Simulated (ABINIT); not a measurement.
## Run report: Al₂Au, optical-spectrum calculation (part 2 of 2)

The same run, continued: Al₂Au (Fm-3m, 3 atoms in the cell); Kohn-Sham DFT of a periodic cell, PBEsol, PseudoDojo NC SR PBEsol v0.4.1 standard, no spin polarisation (ABINIT 10.8.3); cutoff 870.76 eV, 8×8×8 k-mesh, fermi-dirac of 0.136 eV. The structure derives from an entry of the Crystallography Open Database.

Geometry of the input (Å; fractional positions):
```
0.0000  3.0000  3.0000
3.0000  0.0000  3.0000
3.0000  3.0000  0.0000
Au 0.0000  0.0000  0.0000
Al 0.7500  0.7500  0.7500
Al 0.2500  0.2500  0.2500
```

What the program printed, continued:
```
--- !ResultsGS
iteration_state: {dtset: 1, }
comment   : Summary of ground state results
lattice_vectors:
- [  0.0000000,   5.6691784,   5.6691784, ]
- [  5.6691784,   0.0000000,   5.6691784, ]
- [  5.6691784,   5.6691784,   0.0000000, ]
lattice_lengths: [   8.01743,    8.01743,    8.01743, ]
lattice_angles: [ 60.000,  60.000,  60.000, ] # degrees, (23, 13, 12)
lattice_volume:   3.6441006E+02
convergence: {deltae: -7.418E-12, res2:  3.239E-14, residm:  1.098E-04, diffor: null, }
etotal    :  -1.52112580E+02
entropy   :   0.00000000E+00
fermie    :   3.19065560E-01
cartesian_stress_tensor: # hartree/bohr^3
- [  1.59104571E-05,   0.00000000E+00,   0.00000000E+00, ]
- [  0.00000000E+00,   1.59104571E-05,   0.00000000E+00, ]
- [  0.00000000E+00,   0.00000000E+00,   1.59104571E-05, ]
pressure_GPa:  -4.6810E-01
xred      :
- [  0.0000E+00,   0.0000E+00,   0.0000E+00, Au]
- [  7.5000E-01,   7.5000E-01,   7.5000E-01, Al]
- [  2.5000E-01,   2.5000E-01,   2.5000E-01, Al]
cartesian_forces: # hartree/bohr
- [ -5.56596284E-31,   3.09220158E-31,  -1.85532095E-31, ]
- [ -1.85532095E-31,   6.80284348E-31,  -9.27660474E-31, ]
- [  7.42128379E-31,  -9.89504506E-31,   1.11319257E-30, ]
force_length_stats: {min:   6.63203354E-31, max:   1.66405270E-30, mean:   1.16416230E-30, }
...

 Integrated electronic density in atomic spheres:
 ------------------------------------------------
 Atom  Sphere_radius  Integrated_density
    1        2.00000         15.55273809
    2        2.00000          0.86189272
    3        2.00000          0.86189272
================================================================================

 ----iterations are completed or convergence reached----

 Mean square residual over all n,k,spin=   39.892E-08; max=  10.983E-05
 reduced coordinates (array xred) for    3 atoms
       0.000000000000      0.000000000000      0.000000000000
       0.750000000000      0.750000000000      0.750000000000
       0.250000000000      0.250000000000      0.250000000000
 rms dE/dt=  5.2003E-30; max dE/dt=  2.1036E-30; dE/dt below (all hartree)
    1       0.000000000000      0.000000000000      0.000000000000
    2       0.000000000000      0.000000000000     -0.000000000000
    3       0.000000000000     -0.000000000000      0.000000000000

 cartesian coordinates (angstrom) at end:
    1      0.00000000000000     0.00000000000000     0.00000000000000
    2      4.50000000006516     4.50000000006515     4.50000000006516
    3      1.50000000002172     1.50000000002172     1.50000000002172

 cartesian forces (hartree/bohr) at end:
    1     -0.00000000000000     0.00000000000000    -0.00000000000000
    2     -0.00000000000000     0.00000000000000    -0.00000000000000
    3      0.00000000000000    -0.00000000000000     0.00000000000000
 frms,max,avg= 7.1232585E-31 1.1131926E-30   0.000E+00  0.000E+00  0.000E+00 h/b

 cartesian forces (eV/Angstrom) at end:
    1     -0.00000000000000     0.00000000000000    -0.00000000000000
    2     -0.00000000000000     0.00000000000000    -0.00000000000000
    3      0.00000000000000    -0.00000000000000     0.00000000000000
 frms,max,avg= 3.6629268E-29 5.7242663E-29   0.000E+00  0.000E+00  0.000E+00 e/A
 length scales=  8.017428949252  8.017428949252  8.017428949252 bohr
              =  4.242640687100  4.242640687100  4.242640687100 angstroms
 Fermi (or HOMO) energy (hartree) =   0.31907   Average Vxc (hartree)=  -0.39480
 Eigenvalues (hartree) for nkpt=  60  k points:
 kpt#   1, nband= 17, wtk=  0.01172, kpt= -0.0625 -0.1250  0.0000 (reduced coord)
  -3.62704   -1.83612   -1.83612   -1.83612   -0.06339    0.07297    0.07747    0.07754
   0.10953    0.11178    0.35508    0.38323    0.39440    0.41551    0.47383    0.49075
   0.51067
      occupation numbers for kpt#   1
   2.00000    2.00000    2.00000    2.00000    2.00000    2.00000    2.00000    2.00000
   2.00000    2.00000    0.00148    0.00001    0.00000    0.00000    0.00000    0.00000
   0.00000
 prteigrs : prtvol=0 or 1, do not print more k-points.

--- !EnergyTerms
iteration_state     : {dtset: 1, }
comment             : Components of total free energy in Hartree
kinetic             :  4.39081231815418E+01
hartree             :  4.61892367063570E+01
xc                  : -2.72806886114277E+01
Ewald energy        : -8.55555774527334E+01
psp_core            :  2.30437330470113E+00
local_psp           : -1.34942614315796E+02
non_local_psp       :  3.26671165018823E+00
internal            : -1.52110435537169E+02
'-kT*entropy'       : -2.14481707061651E-03
total_energy        : -1.52112580354239E+02
total_energy_eV     : -4.13919417689203E+03
band_energy         : -1.61820775960669E+01
...

 Cartesian components of stress tensor (hartree/bohr^3)
  sigma(1 1)=  1.59104571E-05  sigma(3 2)=  0.00000000E+00
  sigma(2 2)=  1.59104571E-05  sigma(3 1)=  0.00000000E+00
  sigma(3 3)=  1.59104571E-05  sigma(2 1)=  0.00000000E+00

-Cartesian components of stress tensor (GPa)         [Pressure= -4.6810E-01 GPa]
- sigma(1 1)=  4.68101808E-01  sigma(3 2)=  0.00000000E+00
- sigma(2 2)=  4.68101808E-01  sigma(3 1)=  0.00000000E+00
- sigma(3 3)=  4.68101808E-01  sigma(2 1)=  0.00000000E+00

================================================================================
== DATASET  2 ==================================================================

--- !DatasetInfo
iteration_state: {dtset: 2, }
dimensions: {natom: 3, nkpt: 60, mband: 28, nsppol: 1, nspinor: 1, nspden: 1, mpw: 3172, }
cutoff_energies: {ecut:  32.0, pawecutdg:  -1.0, }
electrons: {nelect:   2.50000000E+01, charge:   0.00000000E+00, occopt:   3.00000000E+00, tsmear:   4.99790782E-03, }
meta: {optdriver: 0, ionmov: 0, optcell: 0, iscf: -3, paral_kgb: 0, }
...

 mkfilename : getden/=0, take file _DEN from output of DATASET   1.

 Real(R)+Recip(G) space primitive vectors, cartesian coordinates (Bohr,Bohr^-1):
 R(1)=  0.0000000  5.6691784  5.6691784  G(1)= -0.0881962  0.0881962  0.0881962
 R(2)=  5.6691784  0.0000000  5.6691784  G(2)=  0.0881962 -0.0881962  0.0881962
 R(3)=  5.6691784  5.6691784  0.0000000  G(3)=  0.0881962  0.0881962 -0.0881962
 Unit cell volume ucvol=  3.6441006E+02 bohr^3
 Angles (23,13,12)=  6.00000000E+01  6.00000000E+01  6.00000000E+01 degrees

 getcut: wavevector=  0.0000  0.0000  0.0000  ngfft=  45  45  45
         ecut(hartree)=     32.000   => boxcut(ratio)=   2.15515
--------------------------------------------------------------------------------

================================================================================

--- !BeginCycle
iteration_state: {dtset: 2, }
solver: {iscf: -3, nstep: 120, nline: 4, wfoptalg: 0, }
tolerances: {tolwfr: 1.00E-12, }
...

     iter   Etot(hartree)      deltaE(h)  residm     vres2
 Non-SCF case, kpt    1 ( -0.06250 -0.12500  0.00000), residuals and eigenvalues=
  4.92E-13  2.84E-13  7.86E-13  6.75E-13  6.26E-13  3.54E-13  4.29E-13  7.63E-13
  6.98E-13  7.53E-13  1.81E-13  4.05E-13  6.94E-13  7.81E-13  5.02E-13  8.16E-13
  6.07E-13  2.61E-13  3.96E-13  6.41E-13  8.83E-13  5.03E-13  9.29E-13  4.73E-13
  1.43E-07  2.36E-08  1.27E-06  1.65E-05
 -3.6270E+00 -1.8361E+00 -1.8361E+00 -1.8361E+00 -6.3388E-02  7.2968E-02
  7.7470E-02  7.7545E-02  1.0953E-01  1.1178E-01  3.5508E-01  3.8323E-01
  3.9440E-01  4.1551E-01  4.7383E-01  4.9075E-01  5.1039E-01  5.1618E-01
  5.2831E-01  5.2979E-01  6.0358E-01  6.2971E-01  6.6239E-01  7.6041E-01
  9.8595E-01  9.8912E-01  1.0325E+00  1.0628E+00
 prteigrs : prtvol=0 or 1, do not print more k-points.

--- !ResultsGS
iteration_state: {dtset: 2, }
comment   : Summary of ground state results
lattice_vectors:
- [  0.0000000,   5.6691784,   5.6691784, ]
- [  5.6691784,   0.0000000,   5.6691784, ]
- [  5.6691784,   5.6691784,   0.0000000, ]
lattice_lengths: [   8.01743,    8.01743,    8.01743, ]
lattice_angles: [ 60.000,  60.000,  60.000, ] # degrees, (23, 13, 12)
lattice_volume:   3.6441006E+02
convergence: {deltae:  0.000E+00, res2:  0.000E+00, residm:  9.988E-13, diffor:  0.000E+00, }
etotal    :  -1.52112580E+02
entropy   :   0.00000000E+00
fermie    :   3.19065561E-01
cartesian_stress_tensor: null
pressure_GPa: null
xred      :
- [  0.0000E+00,   0.0000E+00,   0.0000E+00, Au]
- [  7.5000E-01,   7.5000E-01,   7.5000E-01, Al]
- [  2.5000E-01,   2.5000E-01,   2.5000E-01, Al]
cartesian_forces: null
force_length_stats: {min: null, max: null, mean: null, }
...

 Integrated electronic density in atomic spheres:
 ------------------------------------------------
 Atom  Sphere_radius  Integrated_density
    1        2.00000         15.55273809
    2        2.00000          0.86189272
    3        2.00000          0.86189272
================================================================================

 ----iterations are completed or convergence reached----

 Mean square residual over all n,k,spin=   49.900E-14; max=  99.876E-14
 reduced coordinates (array xred) for    3 atoms
       0.000000000000      0.000000000000      0.000000000000
       0.750000000000      0.750000000000      0.750000000000
       0.250000000000      0.250000000000      0.250000000000

 cartesian coordinates (angstrom) at end:
    1      0.00000000000000     0.00000000000000     0.00000000000000
    2      4.50000000006516     4.50000000006515     4.50000000006516
    3      1.50000000002172     1.50000000002172     1.50000000002172
 length scales=  8.017428949252  8.017428949252  8.017428949252 bohr
              =  4.242640687100  4.242640687100  4.242640687100 angstroms
 Eigenvalues (hartree) for nkpt=  60  k points:
 kpt#   1, nband= 28, wtk=  0.01172, kpt= -0.0625 -0.1250  0.0000 (reduced coord)
  -3.62704   -1.83612   -1.83612   -1.83612   -0.06339    0.07297    0.07747    0.07754
   0.10953    0.11178    0.35508    0.38323    0.39440    0.41551    0.47383    0.49075
   0.51039    0.51618    0.52831    0.52979    0.60358    0.62971    0.66239    0.76041
   0.98595    0.98912    1.03252    1.06281
      occupation numbers for kpt#   1
   2.00000    2.00000    2.00000    2.00000    2.00000    2.00000    2.00000    2.00000
   2.00000    2.00000    0.00148    0.00001    0.00000    0.00000    0.00000    0.00000
   0.00000    0.00000    0.00000    0.00000    0.00000    0.00000    0.00000    0.00000
   0.00000    0.00000    0.00000    0.00000
 prteigrs : prtvol=0 or 1, do not print more k-points.

--- !EnergyTerms
iteration_state     : {dtset: 2, }
comment             : Components of total free energy in Hartree
kinetic             :  4.39081229227295E+01
hartree             :  4.61892367063571E+01
xc                  : -2.72806886114277E+01
Ewald energy        : -8.55555774527334E+01
psp_core            :  2.30437330470113E+00
local_psp           : -1.34942614315796E+02
non_local_psp       :  3.26671170194583E+00
internal            : -1.52110435744223E+02
'-kT*entropy'       : -2.14481706990675E-03
total_energy        : -1.52112580561293E+02
...

--- !EnergyTermsDC
iteration_state     : {dtset: 2, }
comment             : '"Double-counting" decomposition of free energy'
band_energy         : -1.61820776030247E+01
Ewald energy        : -8.55555774527334E+01
psp_core            :  2.30437330470113E+00
xc_dc               : -5.26771537861065E+01
internal            : -1.52110435537163E+02
'-kT*entropy'       : -2.14481706990675E-03
total_energy_dc     : -1.52112580354233E+02
...

================================================================================
== DATASET  3 ==================================================================

--- !DatasetInfo
iteration_state: {dtset: 3, }
dimensions: {natom: 3, nkpt: 60, mband: 24, nsppol: 1, nspinor: 1, nspden: 1, mpw: 3172, }
cutoff_energies: {ecut:  32.0, pawecutdg:  -1.0, }
electrons: {nelect:   2.50000000E+01, charge:   0.00000000E+00, occopt:   3.00000000E+00, tsmear:   4.99790782E-03, }
meta: {optdriver: 8, wfk_task: 7, }
...

 mkfilename : getwfk/=0, take file _WFK from output of DATASET   2.

--------------------------------------------------------------------------------

 Computation of velocity matrix elements (DDK)

 Parameters extracted from the Abinit header:
    ecut:     32.0
    nkpt:    2048
    mband:   28
    nsppol:  1
    nspinor: 1
    useylm:  0
    inclvkb: 2
    bmin: 1, bmax: 28
    Computing diagonal and off-diagonal matrix elements
    Between band index bmin: 1, bmax: 28

== END DATASET(S) ==============================================================
================================================================================

 -outvars: echo values of variables after computation  --------
            acell      8.0174289493E+00  8.0174289493E+00  8.0174289493E+00 Bohr
           etotal1    -1.5211258035E+02
           etotal2    -1.5211258035E+02
           etotal3     0.0000000000E+00
            fcart1    -5.5659628443E-31  3.0922015802E-31 -1.8553209481E-31
                      -1.8553209481E-31  6.8028434764E-31 -9.2766047406E-31
                       7.4212837925E-31 -9.8950450566E-31  1.1131925689E-30
            fcart3     0.0000000000E+00  0.0000000000E+00  0.0000000000E+00
                       0.0000000000E+00  0.0000000000E+00  0.0000000000E+00
                       0.0000000000E+00  0.0000000000E+00  0.0000000000E+00
            rprim      0.0000000000E+00  7.0710678120E-01  7.0710678120E-01
                       7.0710678120E-01  0.0000000000E+00  7.0710678120E-01
                       7.0710678120E-01  7.0710678120E-01  0.0000000000E+00
           strten1     1.5910457073E-05  1.5910457073E-05  1.5910457073E-05
                       0.0000000000E+00  0.0000000000E+00  0.0000000000E+00
           strten3     0.0000000000E+00  0.0000000000E+00  0.0000000000E+00
                       0.0000000000E+00  0.0000000000E+00  0.0000000000E+00
           xangst      0.0000000000E+00  0.0000000000E+00  0.0000000000E+00
                       4.5000000001E+00  4.5000000001E+00  4.5000000001E+00
                       1.5000000000E+00  1.5000000000E+00  1.5000000000E+00
             xred      0.0000000000E+00  0.0000000000E+00  0.0000000000E+00
                       7.5000000000E-01  7.5000000000E-01  7.5000000000E-01
                       2.5000000000E-01  2.5000000000E-01  2.5000000000E-01
 Calculation completed.
```

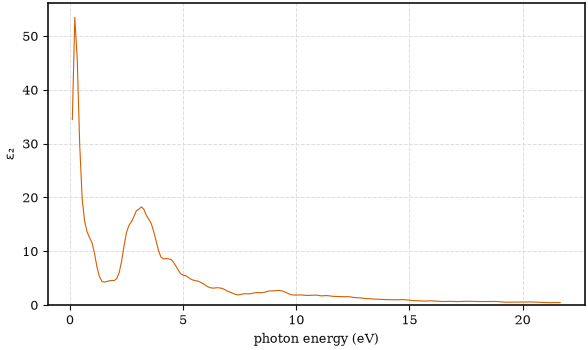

**Figure 1.** Imaginary part of the dielectric function (first component that the program prints). The highest peak, 53.5, lies at 0.22 eV.
